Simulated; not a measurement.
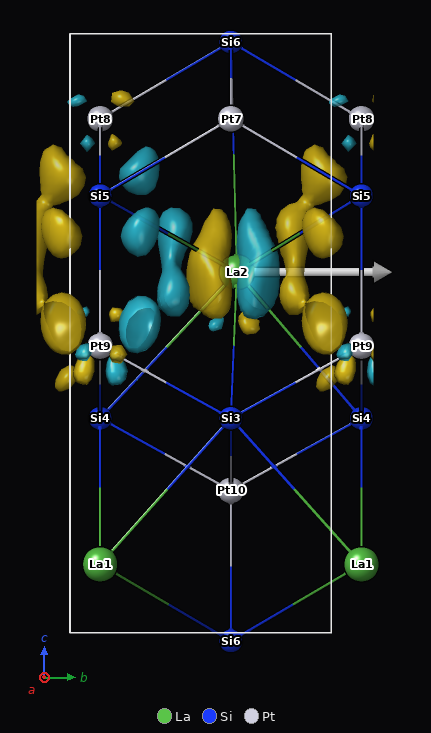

*LaSi₂Pt₂. La2 was moved by 0.10 Å along [0 1 0] in the axes of the cell drawn (arrow, not to scale). Change of the density less the rigid motion of the neutral atom's own density: yellow surfaces at +0.004 and cyan ones at −0.004 e/Å³, in the cell of the calculation (origin moved) seen along the a axis.*

Space group P4/nmm. The cell comes from a database of computed structures, not from a measurement.

All numbers below come from an electronic-structure code, DFT r2SCAN, scalar-relativistic, plane waves, PAW.

Core electrons are frozen (PAW), so the fields are smoothed inside the atomic spheres.

The calculation's input:

```
crystal:
  lattice:
    - [4.30594118, 0.0, 0.0]
    - [0.0, 4.30594118, 0.0]
    - [0.0, 0.0, 9.86875227]
  atoms:
    - { symbol: La, position: [0.0, 0.5, 0.25605394] }
    - { symbol: La, position: [0.5, 0.0232237264, 0.74394606] }
    - { symbol: Si, position: [0.0, 0.0, 0.5] }
    - { symbol: Si, position: [0.5, 0.5, 0.5] }
    - { symbol: Si, position: [0.0, 0.5, 0.8718446] }
    - { symbol: Si, position: [0.5, 0.0, 0.1281554] }
    - { symbol: Pt, position: [0.0, 0.0, 0.0] }
    - { symbol: Pt, position: [0.5, 0.5, 0.0] }
    - { symbol: Pt, position: [0.0, 0.5, 0.62045636] }
    - { symbol: Pt, position: [0.5, 0.0, 0.37954364] }
basis:
  ecutwfc: 500
  fft_grid_basis: typed
kpoints:
  mp_grid: { grid: [8, 8, 4] }
hamiltonian:
  xc: r2scan
  pseudopotentials: { kind: paw }
scf:
  occupations: { method: gaussian, width: 0.05 }
output:
  forces: true
  stress: true
  eigenvalues: true
  bader: true
  write_density: true
  volumetric_format: npy
```

Run with:

```sh
dft run input.yaml --threads 2 --pin off --max-ram 4096MiB --backend cpu --events-out ev --progress --plain --runs-dir out
```

The picture shows the cell of the calculation (origin moved) (a = 4.31 Å, b = 4.31 Å, c = 9.87 Å, α = 90.00°, β = 90.00°, γ = 90.00°).

Q: How do the electrons respond beyond following the atom?

A: About 0.08 e is rearranged in the cell. Outside the cores the largest gain lies at the edge of the masked core of La, and the largest loss lies there too, on other sides.

Q: What restoring force does the calculation give for this move?

A: The force on it changes by 0.65 eV/Å along the move, against it: a stiffness of about 6.5 eV/Å² for this sublattice shift.

Run times: 4.4 min (moved atom) and 2.5 min (base cell), on 2 threads of Arm Neoverse N1 (shared host).
